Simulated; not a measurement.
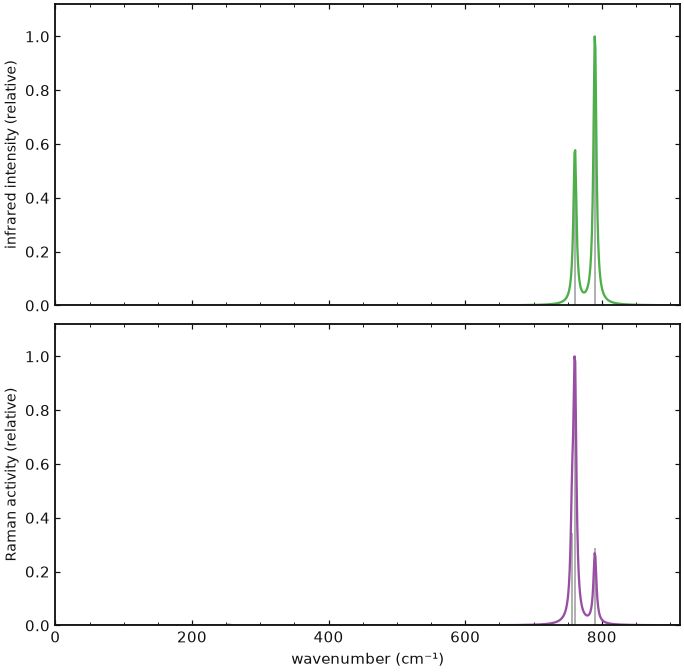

Figure. Infrared and Raman spectrum of the zone-centre phonons for SiC, space group P6_3mc (No. 186). Lines are broadened by Lorentzians of 5.2 cm⁻¹ full width; each panel is scaled to its strongest line. These are zero-field (TO) frequencies; inactive modes don't show.

The strongest infrared line is at 789.9 cm⁻¹, followed by 760.6 (58 % of it). The strongest Raman line is at 760.6 cm⁻¹, followed by 756.6 (34 % of it) and 789.9 (29 % of it). Two levels are active in both spectra, which rules out an inversion centre.

How it was computed, with an electronic-structure code: static Raman activity and infrared intensity of zone-centre phonons of an insulator with atoms at rest in the given cell, summed over the level, zero field, imaginary frequencies are negative, field response on a mesh refined by the program; plane waves with PAW datasets. Level: PBEsol, no spin polarisation.

- wave cutoff: 420 eV
- k mesh: 12×12×6
- occupations: fixed
- pressure: 0 GPa

The given structure:
```cif
data_structure
_symmetry_space_group_name_H-M 'P 1'
_symmetry_Int_Tables_number 1
_cell_length_a 3.0759
_cell_length_b 3.0759
_cell_length_c 5.0478
_cell_angle_alpha 90.000
_cell_angle_beta 90.000
_cell_angle_gamma 120.000
_cell_volume 41.36
loop_
_atom_site_label
_atom_site_type_symbol
_atom_site_fract_x
_atom_site_fract_y
_atom_site_fract_z
_atom_site_occupancy
Si1 Si 0.33333 0.66667 0.00459 1
Si2 Si 0.66667 0.33333 0.50459 1
C1 C 0.33333 0.66667 0.38041 1
C2 C 0.66667 0.33333 0.88041 1
```

Input of the run:
```
crystal:
  lattice:
    - [3.0759438464, 0.0, 0.0]
    - [-1.5379719232, 2.6638455116, 0.0]
    - [0.0, 0.0, 5.0477648899]
  atoms:
    - { symbol: Si, position: [0.3333333333, 0.6666666667, 0.0045894448] }
    - { symbol: Si, position: [0.6666666667, 0.3333333333, 0.5045894448] }
    - { symbol: C, position: [0.3333333333, 0.6666666667, 0.3804105552] }
    - { symbol: C, position: [0.6666666667, 0.3333333333, 0.8804105552] }
basis:
  ecutwfc: 420
kpoints:
  mp_grid: { grid: [12, 12, 6] }
hamiltonian:
  xc: pbesol
scf:
  occupations: { method: fixed }
output:
  eigenvalues: true
phonons:
  method: dfpt
  dielectric: true
  rigid_motions: translations
  raman: true
  eigenvectors: true
```

Run as:
```bash
dft run input.yaml --threads 1 --pin off --max-ram 4096MiB --backend cpu --events-out ev --progress --plain --runs-dir out
```

Timing: the PBEsol phonon run behind this took 9.6 min of wall time on one thread of AMD EPYC 7R43 (Zen 3), with a peak memory of 1.6 GiB. The host was shared with other jobs. The program was a development build.
